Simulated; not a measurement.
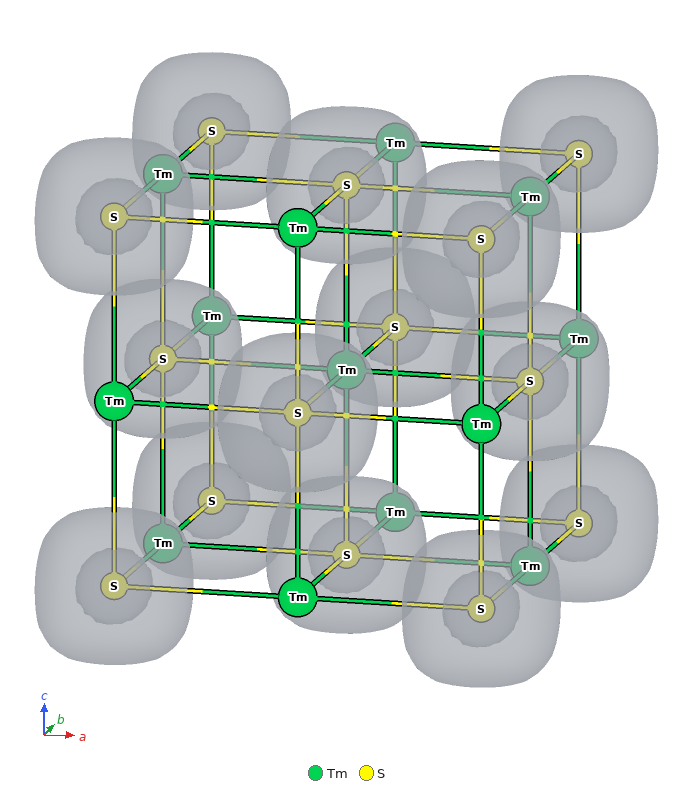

TmS. Isosurface of the electron localisation function at 0.7 (grey), seen slightly off an axis. Core shells and regions of very low density are left out. Sticks mark near contacts.

Space group Fm-3m; a structure from a database of computed crystals, not necessarily the ambient phase; computed pressure about 6 GPa in this cell; the SCF solution may not be the lowest one; no Hubbard U on the f states and no spin–orbit coupling; the program warned that an open shell was started evenly filled; spin-polarised.

Level of theory: Kohn-Sham DFT of a periodic cell, PBE, built-in PAW.

Core electrons are frozen (PAW), and the valence fields are smoothed inside the atomic spheres.

Input

```
crystal:
  lattice:
    - [0.0, 2.721281019, 2.721281019]
    - [2.721281019, 0.0, 2.721281019]
    - [2.721281019, 2.721281019, 0.0]
  atoms:
    - { symbol: Tm, position: [0.5, 0.5, 0.5], spin: 2.0 }
    - { symbol: S, position: [0.0, 0.0, 0.0] }
hamiltonian:
  xc: pbe
  pseudopotentials: { kind: paw }
magnetization:
  spin_polarized: true
kpoints:
  mp_grid: { grid: [9, 9, 9] }
scf:
  occupations: { method: fermi_dirac, width: 0.05 }
output:
  forces: true
  stress: true
  eigenvalues: true
  write_density: true
  write_potential: true
  elf: true
  volumetric_format: npy
```

Run with:

```sh
dft run input.yaml --threads 2 --pin off --max-ram 5120MiB --backend cpu --events-out ev --progress --plain --runs-dir out
```

Below, planes, directions and counts refer to the conventional cell (a = 5.44 Å, b = 5.44 Å, c = 5.44 Å, α = 90.00°, β = 90.00°, γ = 90.00°).

### What do the ELF domains correspond to?

At this value the surface marks out four regions wrapped around S (the valence shell of each), counted in one cell of 8 atoms. Any copies at cell faces, edges or corners count once.

Values along the shortest contacts:
Tm–S (2.72 Å): the ELF peaks at about 0.85 in the valence shell of S, 0.8 Å from its nucleus, and is about 0.20 at the midpoint; no shared electron pair shows on this line.

Cost: the PBE single point behind this (2 atoms in its input) took 8.4 s of wall time on 2 threads of Arm Neoverse V2, with a peak memory of 0.35 GiB. The host was shared, so the time is rough. The program was a development build.
